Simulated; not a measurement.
Consider LaS.

```
La S
1.0
     5.76794    0.00000    0.00000
     0.00000    5.76794    0.00000
     0.00000    0.00000    5.76794
La S
4 4
Direct
  0.00000 0.00000 0.00000
  0.50000 0.50000 0.00000
  0.50000 0.00000 0.50000
  0.00000 0.50000 0.50000
  0.50000 0.00000 0.00000
  0.00000 0.50000 0.00000
  0.00000 0.00000 0.50000
  0.50000 0.50000 0.50000
```

Space group Fm-3m; computed without spin polarisation.

The calculation used DFT LDA, scalar-relativistic, plane waves, PAW.

What will maps of the valence pseudo-density and electron localisation function show?

Answer. La–S (2.88 Å): the density is about 0.26 e/Å³ at the midpoint; the ELF peaks at about 0.85 in the valence shell of S, 0.8 Å from its nucleus, and drops to about 0.15 between the two atoms (no localised pair shows between them).

Does the calculation give a band gap?

Answer. It has no gap at the Fermi level in this calculation.

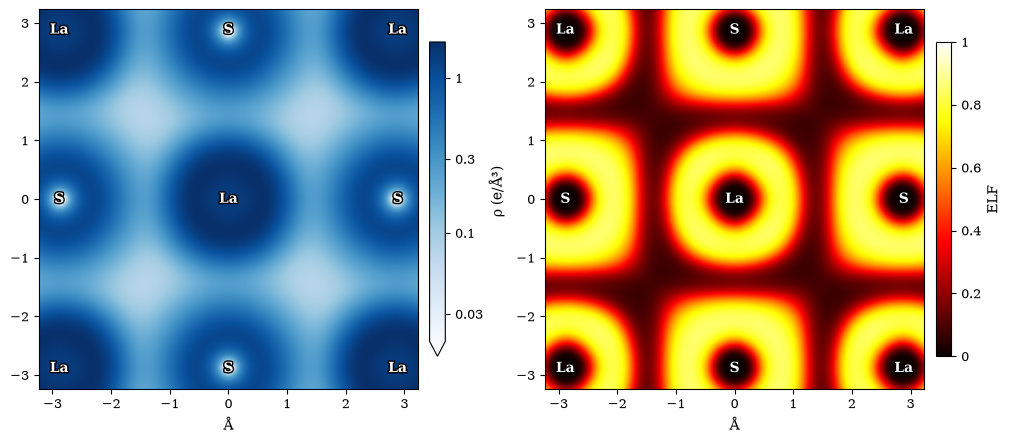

Computed valence pseudo-density and electron localisation function on the (010) plane of the conventional cell, in this order. 

Cost: a run of the LDA cell relaxation behind this (2 atoms in its input) took 17 s (wall time) on one thread of Arm Neoverse V1, with a peak memory of 0.35 GiB. The host was shared, so the time is rough. The program was a development build.
